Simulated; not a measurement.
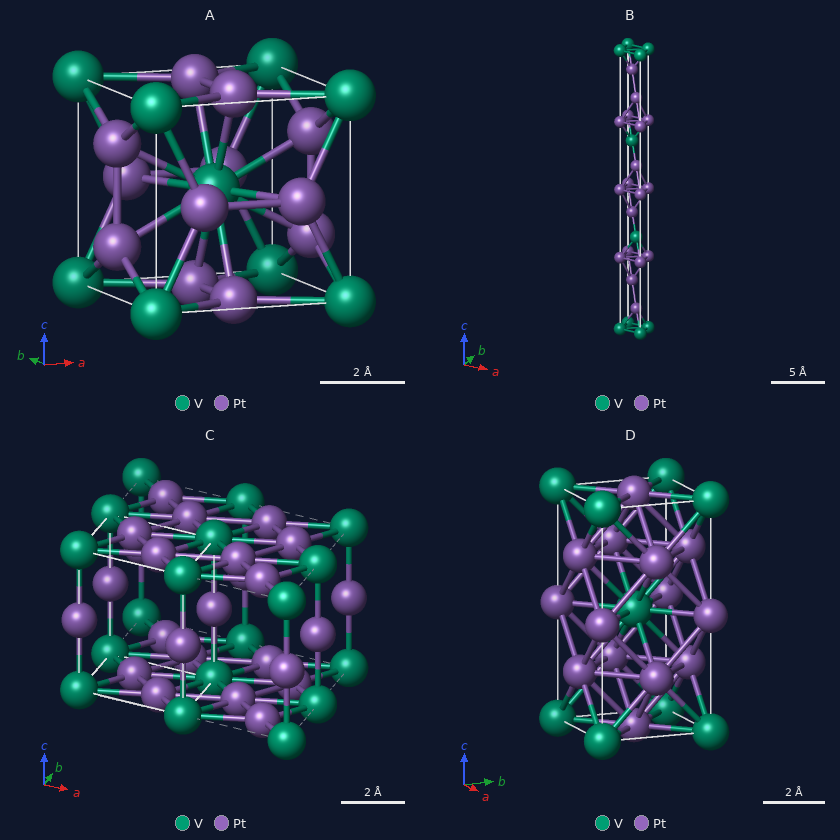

Four structures of VPt$_{3}$, each relaxed to rest (conventional cells in solid outline, small ones repeated, each panel with its own scale). Method: DFT PBE, scalar-relativistic, plane waves, PAW, without spin polarisation.

What are the structures shown?

A: Cr₃Si (A15) type, Pm-3n; B: 12 atoms a cell on a rhombohedral (trigonal R) lattice, R-3m; C: 4 atoms a cell on a primitive hexagonal lattice, P6/mmm; D: 8 atoms a cell on a body-centred tetragonal lattice, I4/mmm.

Which of these is lowest in energy, and how far above it do the others lie?

D, then B (+139 meV/atom), A (+205 meV/atom) and C (+1143 meV/atom), energies at zero smearing.

Collect the results in a table.

| panel | structure | E − E(lowest) (meV/atom) | volume (Å³/atom) | gap (eV) |
| --- | --- | --- | --- | --- |
| D | I4/mmm | 0 | 14.9 | metal |
| B | R-3m | 139 | 15.1 | metal |
| A | Pm-3n | 205 | 15.5 | metal |
| C | P6/mmm | 1143 | 20.5 | metal |

Some of these may be structure types tried for this composition rather than known phases, and the most stable form need not be among them. Gaps are taken on the k-mesh or band path of each run.

Cost: 4 timed runs behind this (PBE cell relaxation; inputs of 4 to 8 atoms) took 1.8 to 2.7 min of wall time each, on 1 to 4 threads of Arm Neoverse V1 or Intel Xeon Platinum 8259CL (Skylake/Cascade Lake). The hosts were shared with other jobs. The program was a development build.
